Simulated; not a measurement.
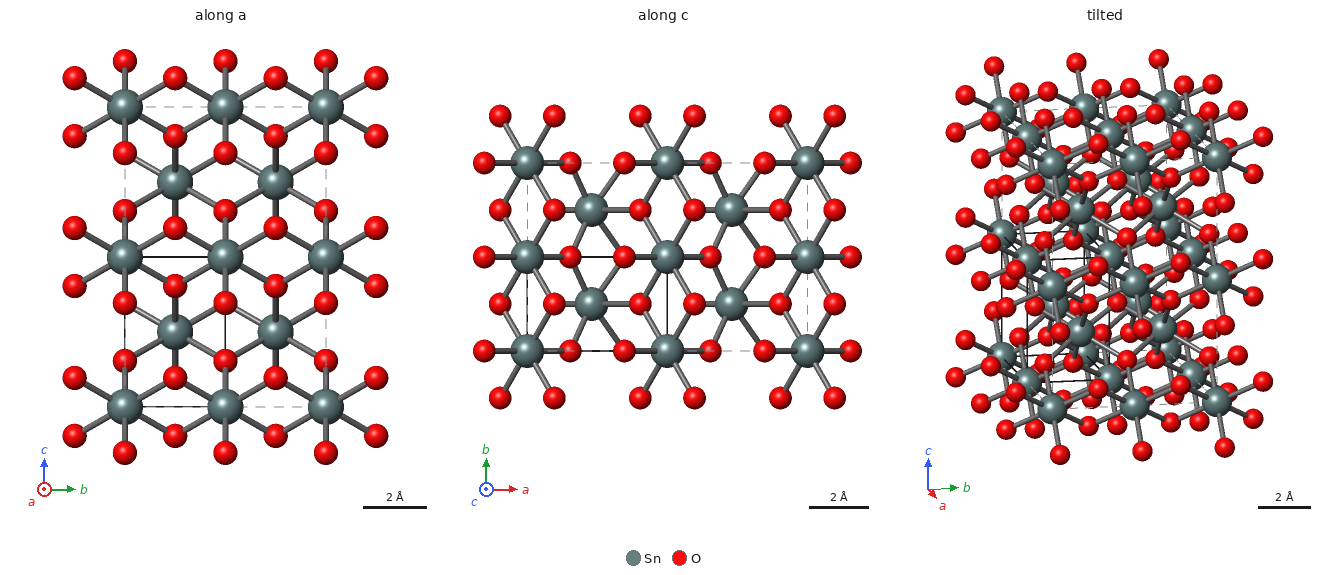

This ball-and-stick model is shown along the a axis, along the c axis and slightly off an axis. 2×2×2 cells are drawn; the solid outline is the conventional unit cell. Some atoms of the next cells are drawn as well.

Formula: SnO2. The structure has Pm (No. 6) symmetry and a primitive monoclinic lattice. One cell contains 2 Sn, 4 O, 6 atoms in all. Sn bonds to six O in a distorted octahedral arrangement at about 2.0 to 2.2 Å. Each O has three Sn at about 2.0 to 2.2 Å. The bonds build a three-dimensional framework.

The initial geometry was a measured structure from the Crystallography Open Database. The cell was then strained or its atoms displaced on purpose. An electronic-structure calculation with the program was run on it.

At this level of theory the run's own cell isn't at rest (force components up to 4.1 eV/Å), so its distances can differ from those at equilibrium, the more so the softer the solid.

Timing: the PBE single point behind this (6 atoms in its input) took 21 s on 2 threads of AMD EPYC (Zen 3), with a peak memory of 0.46 GiB. The host was shared, so the time is rough. The program was a development build.
